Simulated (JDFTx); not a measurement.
**Mg: 7 runs along one coordinate**

System: Mg (1 atom in the cell).
Method: Kohn-Sham DFT of a periodic cell, PBE, PseudoDojo-SR-PBE-0.5-standard, no spin polarisation (JDFTx 1.7.0 (patched build)).

The 7 runs differ only in the geometry, by an even scaling of the cell at fixed fractional positions. The structure derives from a Materials Project entry.

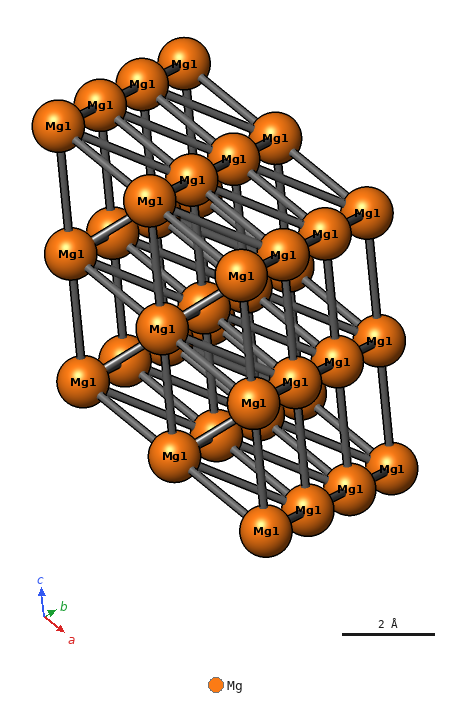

Figure 1. The structure of run 4 (ball-and-stick view of the cell of the calculation, repeated 2 × 3 × 2, seen slightly off an axis; atoms are numbered from 1 in the order of the input).

**Input of run 4**
```
lattice \
   -3.4695213478     3.4695213478     3.4695213478 \
    3.4695213478    -3.4695213478     3.4695213478 \
    3.1736136504     3.1736136504    -3.1736136504
coords-type Lattice
ion Mg     0.0000000000     0.0000000000     0.0000000000 1

ion-species pseudo/Mg.upf
elec-cutoff 42
elec-ex-corr gga-PBE
kpoint-folding 11 11 11
elec-smearing Fermi 0.0018374661
elec-n-bands 10
electronic-SCF nIterations 100 energyDiffThreshold 1e-08
electronic-minimize nIterations 30 energyDiffThreshold 1e-7
forces-output-coords Cartesian

dump-name run.$VAR
dump End Ecomponents EigStats BandEigs Kpoints Forces Stress ElecDensity Dtot KEdensity
```

Command:
```bash
jdftx -c 1 -i Mg.in -o Mg.out
```

Lattice vectors (Å) and fractional positions of run 4:
```
  -1.835992    1.835992    1.679404
   1.835992   -1.835992    1.679404
   1.835992    1.835992   -1.679404
Mg  0.000000  0.000000  0.000000
```

Run 2 differs from it as follows:
```diff
-   -3.4695213478     3.4695213478     3.4695213478 \
-    3.4695213478    -3.4695213478     3.4695213478 \
-    3.1736136504     3.1736136504    -3.1736136504
+   -3.4226301760     3.4226301760     3.4226301760 \
+    3.4226301760    -3.4226301760     3.4226301760 \
+    3.1307217215     3.1307217215    -3.1307217215
```

**Results, with one run withheld**

| run | volume per atom (Å³) | free energy per atom, from the lowest run given (meV) | pressure (GPa) |
| --- | --- | --- | --- |
| 1 | 21.286 | 16.68 | 3.24 |
| 2 | 21.738 | ? | ? |
| 3 | 22.191 | 3.62 | 1.41 |
| 4 | 22.644 | 0.74 | 0.61 |
| 5 | 23.097 | 0.00 | −0.10 |
| 6 | 23.550 | 1.19 | −0.76 |
| 7 | 24.003 | 4.12 | −1.34 |

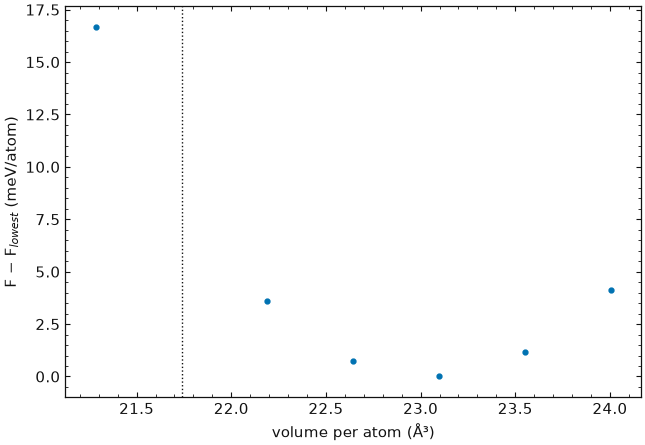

Figure 2. Free energy per atom of the runs given; the dotted line marks run 2.

What should run 2 give?

A cubic polynomial in V^(−2/3) (the Birch–Murnaghan form), fitted to the 6 runs given, misses them by under 0.01 meV per atom. With x = V^(−2/3) − 0.12449 Å⁻², it reads F = 0.34009 + 729.04 x + 3.7298e+05 x² + 1.4669e+05 x³ (meV per atom). At run 2 it gives 8.85 meV per atom, and the run itself gives 8.85. The slope of the fit gives a pressure −dF/dV of 2.30 GPa there, and the run prints 2.28 GPa. The fit has its minimum at 23.038 Å³ per atom, where V d²F/dV² gives 35.1 GPa. Cell shape and fractional positions are held, so this is the stiffness under even scaling; the relaxed bulk modulus wasn't computed.

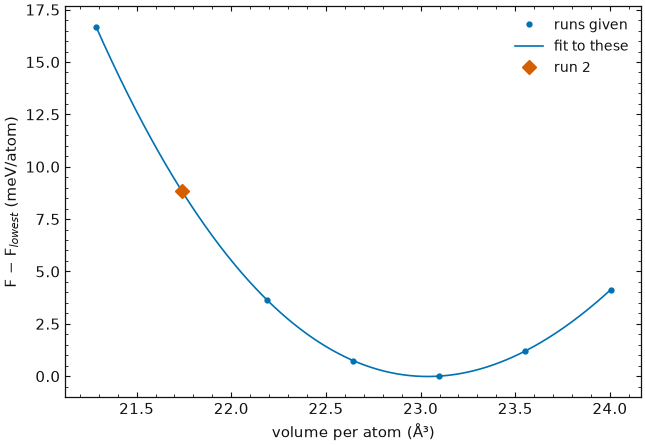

Figure 3. The fit and the withheld run.

**Some lines of the output (run 2)**
```
[...]
unit cell volume = 146.698
     Etot =      -59.3947868089814719
        F =      -59.3949161525048552
	HOMO-LUMO gap: +0.002029
	Optical gap  : +0.028853 at state 52 ( [ +0.090909 +0.363636 +0.181818 ] spin 0 )
```

Run times: 7 timed runs behind this (PBE equation of state) took 42 to 44 s of wall time each (median 43 s), on one thread of Arm Neoverse V2. The hosts were shared with other jobs, which can slow a run.
